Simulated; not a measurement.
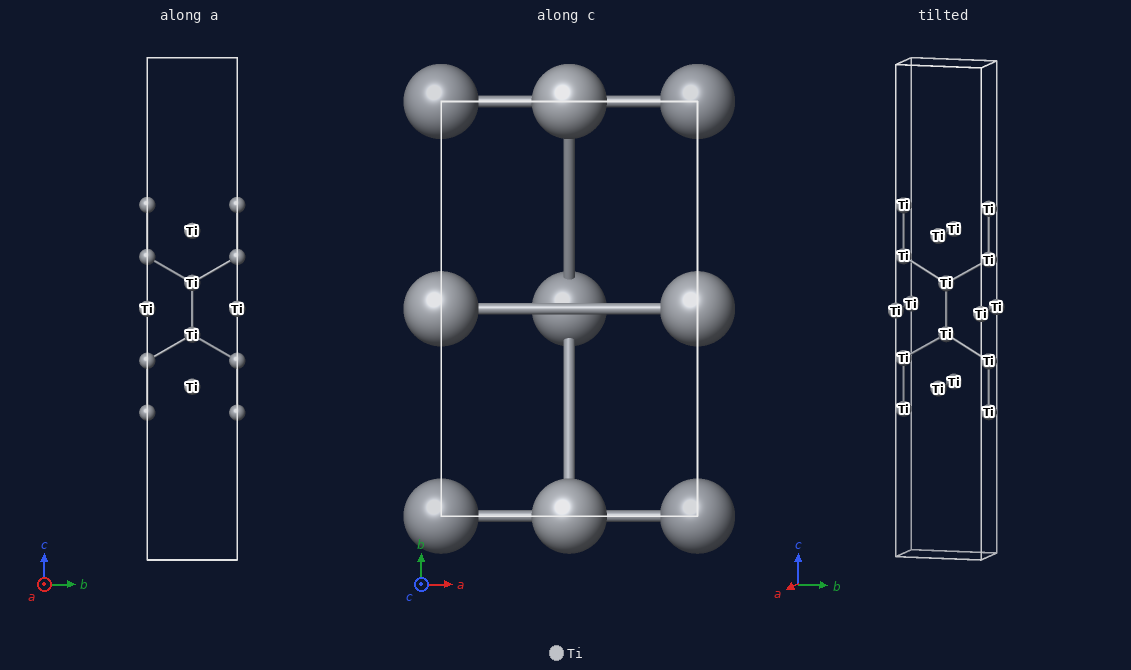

The crystal in a ball-and-stick representation, seen along the a axis, along the c axis and slightly off an axis. Atoms at the boundary of the simulation cell (the box) are drawn once for each face, edge or corner they touch.

Caption:

- The element is titanium.
- The cell holds nine atoms.
- By contacts within bonding range, the coordination numbers are Ti 2 to 5 (mean 3.6). Some metal-metal contacts may not be counted.

Provenance: a structure based on an entry of the Materials Project, from which, or from its relaxed cell, a slab was cut. Earlier steps of the study may have refined or changed the cell and positions. It was run through an electronic-structure code as a DFT input.

Time and hardware: the PBE single point behind this (9 atoms in its input) needed 75 s on one thread of virtual AMD Turin (Zen 5), with a peak memory of 0.82 GiB. The host was shared with other jobs. The program was a development build.
